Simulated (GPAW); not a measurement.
# TiNi (P4/mmm) in GPAW: further runs

One crystal, TiNi, is run at these levels: PBEsol; tasks: single point.

All numbers are computed with GPAW 26.7.0; they aren't measurements. Logs are shortened: lines on timing, memory, paths and dates and some standing lists are left out, and cuts for length are marked. The log counts tension as positive stress, the text compression.

### Step 1. Starting point

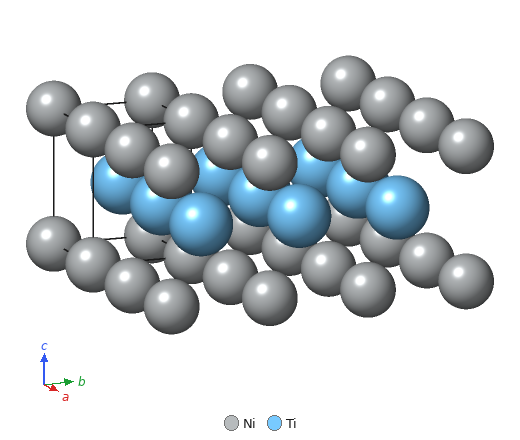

The structure, seen slightly off an axis (nickel light grey, titanium blue).

The cell comes from a database or a generator and needn't be the stable form of this composition.

### Step 2. Single point, PBEsol

run.py reads:

```python
from ase import Atoms
from ase.dft.bandgap import bandgap
from ase.io import write
from ase.units import GPa
from gpaw import GPAW, PW, setup_paths

setup_paths.insert(0, '.')

atoms = Atoms(['Ni', 'Ti'],
              cell=[[2.735803, 0.0, 0.0],
                    [0.0, 2.735803, 0.0],
                    [0.0, 0.0, 3.58141]],
              scaled_positions=[[0.0, 0.0, 0.0],
                                [0.5, 0.5, 0.5]],
              pbc=True)

calc = GPAW(mode=PW(600),
            xc='PBEsol',
            kpts={'size': (10, 10, 8), 'gamma': True},
            occupations={'name': 'fermi-dirac', 'width': 0.05},
            nbands=27,
            convergence={'density': 1e-05, 'energy': 1e-05},
            maxiter=150,
            txt='gpaw.txt')
atoms.calc = calc
energy = atoms.get_potential_energy()
forces = atoms.get_forces()
stress = atoms.get_stress()
calc.write('gs.gpw')
write('result.traj', atoms)
print(f'Energy: {energy:.6f} eV')
print('Forces (eV/A):')
print(forces.round(4))
print('Stress (GPa):', (stress / GPa).round(3))
print('Fermi level:', round(calc.get_fermi_level(), 4), 'eV')
print(f'Gap: {bandgap(calc)[0]:.4f} eV, direct: {bandgap(calc, direct=True)[0]:.4f} eV')
```

Potentials or basis: PAW data sets generated in the run's folder for this functional, pw.

Run with:

```
$ gpaw-setup -f PBEsol Ni Ti
$ OMP_NUM_THREADS=1 python run.py
```

gpaw.txt:

```text
__  _  _
 | _ |_)|_||  |
 |__||  | ||/\| - 26.7.0

Input parameters:
  mode=PW(ecut=600.0),
  convergence={'density': 1e-05, 'energy': 1e-05},
  kpts=MonkhorstPack(size=(10, 10, 8), gamma=True),
  maxiter=150,
  nbands=27,
  occupations=Occupations(name='fermi-dirac', width=0.05),
  xc=XC(name='PBEsol')

Diagonalizing LCAO Hamiltonian
Converting LCAO to pw mode
   .------.
  /|      |
 * |      |
 | |  Ti  |
 | .------.
 |/      /
 Ni-----*

Atoms  # Å, Bohr magnetons
|   | symbol |        x |        y |        z |    initial magnetic moments |
|---|--------|----------|----------|----------|-----------------------------|
| 0 |     Ni | 0.000000 | 0.000000 | 0.000000 | ( 0.0000,  0.0000,  0.0000) |
| 1 |     Ti | 1.367902 | 1.367902 | 1.790705 | ( 0.0000,  0.0000,  0.0000) |

Unit cell  # Å
| periodic |        x |        y |        z |  lengths |    angles |
|----------|----------|----------|----------|----------|-----------|
|      yes | 2.735803 | 0.000000 | 0.000000 | 2.735803 | 90.000000 |
|      yes | 0.000000 | 2.735803 | 0.000000 | 2.735803 | 90.000000 |
|      yes | 0.000000 | 0.000000 | 3.581410 | 3.581410 | 90.000000 |

Number of symmetries: 16
Symmetry operations  # r_c * U_cc + t_c -> r_c
|    | kind |            matrix            |
|----|------|------------------------------|
|  0 |  E   |  1, 0, 0,  0, 1, 0,  0, 0, 1 |
|  1 |  σ   |  1, 0, 0,  0, 1, 0,  0, 0,-1 |
|  2 |  σ   |  1, 0, 0,  0,-1, 0,  0, 0, 1 |
|  3 |  C2  |  1, 0, 0,  0,-1, 0,  0, 0,-1 |
|  4 |  σ   |  0, 1, 0,  1, 0, 0,  0, 0, 1 |
|  5 |  C2  |  0, 1, 0,  1, 0, 0,  0, 0,-1 |
|  6 |  C4  |  0, 1, 0, -1, 0, 0,  0, 0, 1 |
|  7 |  S4  |  0, 1, 0, -1, 0, 0,  0, 0,-1 |
|  8 |  C4  |  0,-1, 0,  1, 0, 0,  0, 0, 1 |
|  9 |  S4  |  0,-1, 0,  1, 0, 0,  0, 0,-1 |
| 10 |  σ   |  0,-1, 0, -1, 0, 0,  0, 0, 1 |
| 11 |  C2  |  0,-1, 0, -1, 0, 0,  0, 0,-1 |
| 12 |  σ   | -1, 0, 0,  0, 1, 0,  0, 0, 1 |
| 13 |  C2  | -1, 0, 0,  0, 1, 0,  0, 0,-1 |
| 14 |  C2  | -1, 0, 0,  0,-1, 0,  0, 0, 1 |
| 15 |  i   | -1, 0, 0,  0,-1, 0,  0, 0,-1 |

BZ-sampling:
  Number of BZ points: 800
  Number of IBZ points: 105

  Monkhorst-Pack size: [10, 10, 8]
  Monkhorst-Pack shift: [0.05, 0.05, 0.0625]

K-points  # in reciprocal-cell coordinates
|     |                                coordinates |     weight |
|-----|--------------------------------------------|------------|
|   0 | (  0.00000000,   0.00000000,   0.00000000) | 0.00125000 |
|   1 | (  0.00000000,   0.00000000,   0.12500000) | 0.00250000 |
|   2 | (  0.00000000,   0.00000000,   0.25000000) | 0.00250000 |
|   3 | (  0.00000000,   0.00000000,   0.37500000) | 0.00250000 |
|   4 | (  0.00000000,   0.00000000,   0.50000000) | 0.00125000 |
|   5 | (  0.10000000,   0.00000000,   0.00000000) | 0.00500000 |
|   6 | (  0.10000000,   0.00000000,   0.12500000) | 0.01000000 |
|   7 | (  0.10000000,   0.00000000,   0.25000000) | 0.01000000 |
|   8 | (  0.10000000,   0.00000000,   0.37500000) | 0.01000000 |
|   9 | (  0.10000000,   0.00000000,   0.50000000) | 0.00500000 |
| ... |                                            |            |
| 104 | (  0.50000000,   0.50000000,   0.50000000) | 0.00125000 |

Plane wave coefficients: 926
Cutoff: 600.0 eV

Spin-components: 1 (collinear spins)
Bands:           27
Projectors:      12
Spin-degeneracy: 2
Datatype:        complex128

Parallelization:
  kpt:    1
  domain: 1
  band:   1

Density:
  Valence electrons: 28.0
  Components: 1
  Grid points: [16 16 21]
  Charge: 0.0  # |e|

Potential:
  Grid points: [16 16 21]

species:
  Ni:
    name:    Nickel
    Z:       28.0
    valence: 16
    core:    12
    charge:  0.0  # [|e|]
    compensation charges:
      type: gauss
      rc: 0.36  # [Å]
      lmax: 2
    cutoffs:
      filter: 2.14  # [Å]
      core: 1.98  # [Å]
    projectors
    | kind |    occ | energy [eV] | rcut [Å] |
    |------|--------|-------------|----------|
    |   4s |  2.000 |      -5.661 |    1.164 |
    |   3p |  6.000 |     -71.261 |    1.207 |
    |   4p |  0.000 |      -1.193 |    1.207 |
    |   3d |  8.000 |      -8.901 |    1.138 |
    |    s |        |      21.550 |    1.164 |
    |    d |        |      18.310 |    1.138 |

    Using partial waves for Ni as LCAO basis

  Ti:
    name:    Titanium
    Z:       22.0
    valence: 12
    core:    10
    charge:  0.0  # [|e|]
    compensation charges:
      type: gauss
      rc: 0.38  # [Å]
      lmax: 2
    cutoffs:
      filter: 2.23  # [Å]
      core: 1.02  # [Å]
    projectors
    | kind |    occ | energy [eV] | rcut [Å] |
    |------|--------|-------------|----------|
    |   3s |  2.000 |     -62.441 |    1.270 |
    |   4s |  2.000 |      -4.477 |    1.270 |
    |   3p |  6.000 |     -38.776 |    1.058 |
    |   4p |  0.000 |      -1.449 |    1.058 |
    |   3d |  2.000 |      -4.275 |    1.058 |
    |    d |        |      22.937 |    1.058 |

    Using partial waves for Ti as LCAO basis

Reference energy: -64530.336478  # eV

eigensolver:
  PPCG
  Converge bands: occupied
  niter=2

density mixing:
  MSR1-Mixer
  Pratt-step length: 0.05
  Maximum mixing coefficient: 0.75
  Old densities: 10
  SVD Regularization: 0.005
  Good broyden scale: 1.0
  Trust region scale: 1.0
  Backstep threshold: 4.0
  History deletion threshold: 6.0
  Fourier metric: weight=20.0, sigma=0.015

occupation numbers:
  Fermi-Dirac:
    width: 0.0500  # eV

poisson solver:
  ecut: 4800.0  # eV

xc functional:
  name: PBEsol with 2 nearest neighbor stencil

convergence criteria:
- Maximum integral of absolute [dens]ity change: 1e-05 electrons / valence electron
- Maximum [total energy] change in last 3 cyles: 1e-05 eV / valence electron
- Maximum integral of absolute [eigenst]ate change: 4e-08 eV^2 / valence electron
maximum number of iterations: 150

SCF iterations
|iter     | |      energy | eigst |  dens |
|---------|-|-------------|-------|-------|
|iter:   1| |  -16.636908 | +0.06 |       |
|iter:   2| |  -16.113826 | -2.37 | -1.20 |
|iter:   3| |  -15.857357 | -2.69 | -1.38 |
|iter:   4| |  -15.877048 | -2.76 | -1.62 |
|iter:   5| |  -15.811870 | -3.32 | -1.62 |
|iter:   6| |  -15.830757 | -3.30 | -2.04 |
|iter:   7| |  -15.833783 | -3.84 | -2.31 |
|iter:   8| |  -15.834125 | -4.77 | -2.99 |
|iter:   9| |  -15.834044 | -6.10 | -3.30 |
|iter:  10| |  -15.834056c| -7.54c| -4.03 |
|iter:  11| |  -15.834052c| -8.53c| -4.43 |
|iter:  12| |  -15.834052c| -8.14c| -5.33c|

Converged in 12 steps
Energy contributions relative to reference atoms: (reference = -64530.336478)

Energy contributions:
  Kinetic:           6.708504
  Coulomb:          -5.696046
  Zero:              0.142023
  External:          0.000000
  Xc:              -16.978214
  Entropy:          -0.020639
  Spinorbit:         0.000000
  ----------------------------
  Free energy:     -15.844372
  Extrapolated:    -15.834052

dipole moment: (-5.647333, -5.647333, -7.392862)  # |e|*Ang

Fermi level: 8.947
Eigenvalues  # (at kpt = [0.000, 0.000, 0.000])
| band index |      eig [eV] | occ [0-2] |
|------------|---------------|-----------|
|          0 |       -54.711 |     2.000 |
|        ... |               |           |
|          6 |       -23.668 |     2.000 |
|          7 |         1.309 |     2.000 |
|          8 |         5.055 |     2.000 |
|          9 |         5.549 |     2.000 |
|         10 |         7.128 |     2.000 |
|         11 |         7.128 |     2.000 |
[... 8 lines left out ...]
|         20 |        20.972 |     0.000 |
|         21 |        20.972 |     0.000 |
|        ... |               |           |
|         26 |        31.962 |     0.000 |

No gap
No difference between direct/indirect transitions

Forces  # eV/Ang
|       x |       y |       z |
|---------|---------|---------|
| 0.00000 | 0.00000 | 0.00000 |  # Ni   0
| 0.00000 | 0.00000 | 0.00000 |  # Ti   1

Stress tensor  # eV/Ang^3
|        x |        y |        z |
|----------|----------|----------|
| 0.032317 | 0.000000 | 0.000000 |
| 0.000000 | 0.032317 | 0.000000 |
| 0.000000 | 0.000000 | 0.046157 |

# Writing to gs.gpw (mode='')
```

stdout:

```text
Energy: -15.834052 eV
Forces (eV/A):
[[0. 0. 0.]
 [0. 0. 0.]]
Stress (GPa): [5.178 5.178 7.395 0.    0.    0.   ]
Fermi level: 8.9471 eV
Gap: 0.0000 eV, direct: 0.0000 eV
```

Run time: 64 s. Hardware: 1 thread of Intel Xeon Platinum 8259CL at 2.50GHz (Skylake/Cascade Lake), shared host; peak memory 0.19 GiB.

What came out:

```yaml
Free_energy: -15.8444 eV
Pressure: -5.9 GPa
Band_gap_on_the_k_mesh: none (metal or under the smearing width)
```

Caveat: the stock nickel data set gives pressures a few GPa off other programs. Spin polarisation is off, so any magnetic state and its effect on volume and gap are missing.

### Step 3. Single point, PBEsol, collinear spin, ferromagnetic start

run.py, as its differences from that of step 2:

```diff
@@ -15,2 +15,3 @@
               pbc=True)
+atoms.set_initial_magnetic_moments([1.0, 1.0])
 
@@ -34,2 +35,3 @@
 print('Stress (GPa):', (stress / GPa).round(3))
+print('Moments:', calc.get_magnetic_moments().round(3))
 print('Fermi level:', round(calc.get_fermi_level(), 4), 'eV')
```

Potentials or basis: PAW data sets generated in the run's folder for this functional, pw.

Run with:

```
$ gpaw-setup -f PBEsol Ni Ti
$ OMP_NUM_THREADS=1 python run.py
```

Wall time 2.7 min (1 thread of Intel Xeon Platinum 8259CL at 2.50GHz (Skylake/Cascade Lake), shared host); peak memory 0.24 GiB.

It converged, with:

| Item | Value |
| --- | --- |
| Free energy | -15.8444 eV |
| Pressure | -5.9 GPa |
| Band gap on the k mesh | none (metal or under the smearing width) |
| Net moment | 0.00 μB per cell |

Stress tensor (GPa, compression positive):
```
-5.18  0.00  0.00
 0.00 -5.18  0.00
 0.00  0.00 -7.40
```

Levels at points of the mesh, in eV from the Fermi level:
Spin up:
```tsv
k point	band 11	band 12	band 13	band 14	band 15	band 16	band 17	band 18
(0.00, 0.00, 0.00)	-1.82	-1.82	-1.16	-0.27	0.70	2.97	2.97	3.40
(0.00, 0.00, 0.50)	-1.62	-1.58	-1.58	-1.10	-1.04	1.79	1.95	1.95
(0.50, 0.00, 0.00)	-2.41	-1.66	-1.44	-0.75	-0.38	0.44	1.57	2.67
(0.50, 0.00, 0.50)	-1.89	-1.87	-0.22	-0.04	0.22	0.58	2.34	3.00
(0.50, 0.50, 0.00)	-3.26	-0.70	0.14	2.13	2.13	2.22	2.22	2.45
(0.50, 0.50, 0.50)	-2.52	-1.47	-1.47	-1.43	-0.69	2.76	4.36	7.03
```
Spin down:
```
           k point  band 12  band 13  band 14  band 15  band 16  band 17
(0.00, 0.00, 0.00)    -1.82    -1.16    -0.27     0.70     2.97     2.97
(0.00, 0.00, 0.50)    -1.58    -1.58    -1.10    -1.04     1.79     1.95
(0.50, 0.00, 0.00)    -1.66    -1.44    -0.75    -0.38     0.44     1.57
(0.50, 0.00, 0.50)    -1.87    -0.22    -0.04     0.22     0.58     2.34
(0.50, 0.50, 0.00)    -0.70     0.14     2.13     2.13     2.22     2.22
(0.50, 0.50, 0.50)    -1.47    -1.47    -1.43    -0.69     2.76     4.36
```

Caveat: the stock nickel data set gives pressures a few GPa off other programs.

### Step 4. Single point, PBEsol, collinear spin, antiferromagnetic start

run.py, as its differences from that of step 3:

```diff
@@ -15,3 +15,3 @@
               pbc=True)
-atoms.set_initial_magnetic_moments([1.0, 1.0])
+atoms.set_initial_magnetic_moments([1.0, -1.0])
```

Run with:

```
$ gpaw-setup -f PBEsol Ni Ti
$ OMP_NUM_THREADS=1 python run.py
```

Wall time 2.6 min (1 thread of Intel Xeon Platinum 8259CL at 2.50GHz (Skylake/Cascade Lake), shared host); peak memory 0.24 GiB.

The run converged. Its results:

```yaml
Free_energy: -15.8444 eV
Pressure: -5.9 GPa
Band_gap_on_the_k_mesh: none (metal or under the smearing width)
Net_moment: 0.00 μB per cell
```

Stress tensor (GPa, compression positive):
```
-5.18  0.00  0.00
 0.00 -5.18  0.00
 0.00  0.00 -7.40
```

Levels at points of the mesh, in eV from the Fermi level:
Spin up:
```csv
k point,band 10,band 11,band 12,band 13,band 14,band 15,band 16,band 17,band 18,band 19
"(0.00, 0.00, 0.00)",-3.40,-1.82,-1.82,-1.16,-0.27,0.70,2.97,2.97,3.40,3.80
"(0.00, 0.00, 0.50)",-2.82,-1.62,-1.58,-1.58,-1.10,-1.04,1.79,1.95,1.95,3.30
"(0.50, 0.00, 0.00)",-2.50,-2.41,-1.66,-1.44,-0.75,-0.38,0.44,1.57,2.67,5.25
"(0.50, 0.00, 0.50)",-1.97,-1.89,-1.87,-0.22,-0.04,0.22,0.58,2.34,3.00,3.14
"(0.50, 0.50, 0.00)",-3.26,-3.26,-0.70,0.14,2.13,2.13,2.22,2.22,2.45,4.36
"(0.50, 0.50, 0.50)",-2.52,-2.52,-1.47,-1.47,-1.43,-0.69,2.76,4.36,7.03,8.45
```
Spin down:
```tsv
k point	band 11	band 12	band 13	band 14	band 15	band 16	band 17	band 18
(0.00, 0.00, 0.00)	-1.82	-1.82	-1.16	-0.27	0.70	2.97	2.97	3.40
(0.00, 0.00, 0.50)	-1.62	-1.58	-1.58	-1.10	-1.04	1.79	1.95	1.95
(0.50, 0.00, 0.00)	-2.41	-1.66	-1.44	-0.75	-0.38	0.44	1.57	2.67
(0.50, 0.00, 0.50)	-1.89	-1.87	-0.22	-0.04	0.22	0.58	2.34	3.00
(0.50, 0.50, 0.00)	-3.26	-0.70	0.14	2.13	2.13	2.22	2.22	2.45
(0.50, 0.50, 0.50)	-2.52	-1.47	-1.47	-1.43	-0.69	2.76	4.36	7.03
```

Caveat: the stock nickel data set gives pressures a few GPa off other programs.

### Step 5. Single point, PBEsol, collinear spin, ferromagnetic start

run.py, as its differences from that of step 4:

```diff
@@ -15,3 +15,3 @@
               pbc=True)
-atoms.set_initial_magnetic_moments([1.0, -1.0])
+atoms.set_initial_magnetic_moments([2.5, 2.5])
```

Run with:

```
$ gpaw-setup -f PBEsol Ni Ti
$ OMP_NUM_THREADS=1 python run.py
```

It took 3 min on 1 thread of Intel Xeon Platinum 8259CL at 2.50GHz (Skylake/Cascade Lake), shared host; peak memory 0.24 GiB.

The run converged. Its results:

```yaml
Free_energy: -15.8444 eV
Pressure: -5.9 GPa
Band_gap_on_the_k_mesh: none (metal or under the smearing width)
Net_moment: 0.00 μB per cell
```

Stress tensor (GPa, compression positive):
```
-5.18  0.00  0.00
 0.00 -5.18  0.00
 0.00  0.00 -7.40
```

Levels at points of the mesh, in eV from the Fermi level:
Spin up:
```
           k point  band 12  band 13  band 14  band 15  band 16  band 17
(0.00, 0.00, 0.00)    -1.82    -1.16    -0.27     0.70     2.97     2.97
(0.00, 0.00, 0.50)    -1.58    -1.58    -1.10    -1.04     1.79     1.95
(0.50, 0.00, 0.00)    -1.66    -1.44    -0.75    -0.38     0.44     1.57
(0.50, 0.00, 0.50)    -1.87    -0.22    -0.04     0.22     0.58     2.34
(0.50, 0.50, 0.00)    -0.70     0.14     2.13     2.13     2.22     2.22
(0.50, 0.50, 0.50)    -1.47    -1.47    -1.43    -0.69     2.76     4.36
```
Spin down:
```tsv
k point	band 10	band 11	band 12	band 13	band 14	band 15	band 16	band 17	band 18	band 19
(0.00, 0.00, 0.00)	-3.40	-1.82	-1.82	-1.16	-0.27	0.70	2.97	2.97	3.40	3.80
(0.00, 0.00, 0.50)	-2.82	-1.62	-1.58	-1.58	-1.10	-1.04	1.79	1.95	1.95	3.30
(0.50, 0.00, 0.00)	-2.50	-2.41	-1.66	-1.44	-0.75	-0.38	0.44	1.57	2.67	5.25
(0.50, 0.00, 0.50)	-1.97	-1.89	-1.87	-0.22	-0.04	0.22	0.58	2.34	3.00	3.14
(0.50, 0.50, 0.00)	-3.26	-3.26	-0.70	0.14	2.13	2.13	2.22	2.22	2.45	4.36
(0.50, 0.50, 0.50)	-2.52	-2.52	-1.47	-1.47	-1.43	-0.69	2.76	4.36	7.03	8.45
```

Caveat: the starting moments collapsed, and a magnetic state may lie lower; the stock nickel data set gives pressures a few GPa off other programs.

### Step 6. Single point, PBEsol, collinear spin, antiferromagnetic start

run.py, as its differences from that of step 5:

```diff
@@ -15,3 +15,3 @@
               pbc=True)
-atoms.set_initial_magnetic_moments([2.5, 2.5])
+atoms.set_initial_magnetic_moments([2.5, -2.5])
```

Potentials or basis: PAW data sets generated in the run's folder for this functional, pw.

Run with:

```
$ gpaw-setup -f PBEsol Ni Ti
$ OMP_NUM_THREADS=1 python run.py
```

It took 3 min on 1 thread of Intel Xeon Platinum 8259CL at 2.50GHz (Skylake/Cascade Lake), shared host; peak memory 0.24 GiB.

Results (log left out):

- Free energy: -15.8444 eV
- Pressure: -5.9 GPa
- Band gap on the k mesh: none (metal or under the smearing width)
- Net moment: 0.00 μB per cell

Stress tensor (GPa, compression positive):
```
-5.18  0.00  0.00
 0.00 -5.18  0.00
 0.00  0.00 -7.40
```

Levels at points of the mesh, in eV from the Fermi level:
Spin up:
```
           k point  band 12  band 13  band 14  band 15  band 16  band 17
(0.00, 0.00, 0.00)    -1.82    -1.16    -0.27     0.70     2.97     2.97
(0.00, 0.00, 0.50)    -1.58    -1.58    -1.10    -1.04     1.79     1.95
(0.50, 0.00, 0.00)    -1.66    -1.44    -0.75    -0.38     0.44     1.57
(0.50, 0.00, 0.50)    -1.87    -0.22    -0.04     0.22     0.58     2.34
(0.50, 0.50, 0.00)    -0.70     0.14     2.13     2.13     2.22     2.22
(0.50, 0.50, 0.50)    -1.47    -1.47    -1.43    -0.69     2.76     4.36
```
Spin down:
```tsv
k point	band 10	band 11	band 12	band 13	band 14	band 15	band 16	band 17	band 18	band 19
(0.00, 0.00, 0.00)	-3.40	-1.82	-1.82	-1.16	-0.27	0.70	2.97	2.97	3.40	3.80
(0.00, 0.00, 0.50)	-2.82	-1.62	-1.58	-1.58	-1.10	-1.04	1.79	1.95	1.95	3.30
(0.50, 0.00, 0.00)	-2.50	-2.41	-1.66	-1.44	-0.75	-0.38	0.44	1.57	2.67	5.25
(0.50, 0.00, 0.50)	-1.97	-1.89	-1.87	-0.22	-0.04	0.22	0.58	2.34	3.00	3.14
(0.50, 0.50, 0.00)	-3.26	-3.26	-0.70	0.14	2.13	2.13	2.22	2.22	2.45	4.36
(0.50, 0.50, 0.50)	-2.52	-2.52	-1.47	-1.47	-1.43	-0.69	2.76	4.36	7.03	8.45
```

Caveat: the starting moments collapsed, and a magnetic state may lie lower; the stock nickel data set gives pressures a few GPa off other programs.

### Step 7. The runs side by side

```tsv
spin	gap on the mesh (eV)	pressure (GPa)	moment (μB)
off	none	-5.9	-
collinear, ferromagnetic start	none	-5.9	0.00
collinear, antiferromagnetic start	none	-5.9	0.00
```

Alike in all rows: task single point; level PBEsol; potentials or basis PAW data sets generated in the run's folder for this functional, pw; cell as given; k mesh 10 × 10 × 8; cutoff (eV) 600; smearing fermi-dirac 0.05 eV.

Every run on the cell as given and a fine mesh finds a metal.

Caveats: the stock nickel data set gives pressures a few GPa off other programs.

Absolute energies hang on the potentials; compare differences alone.
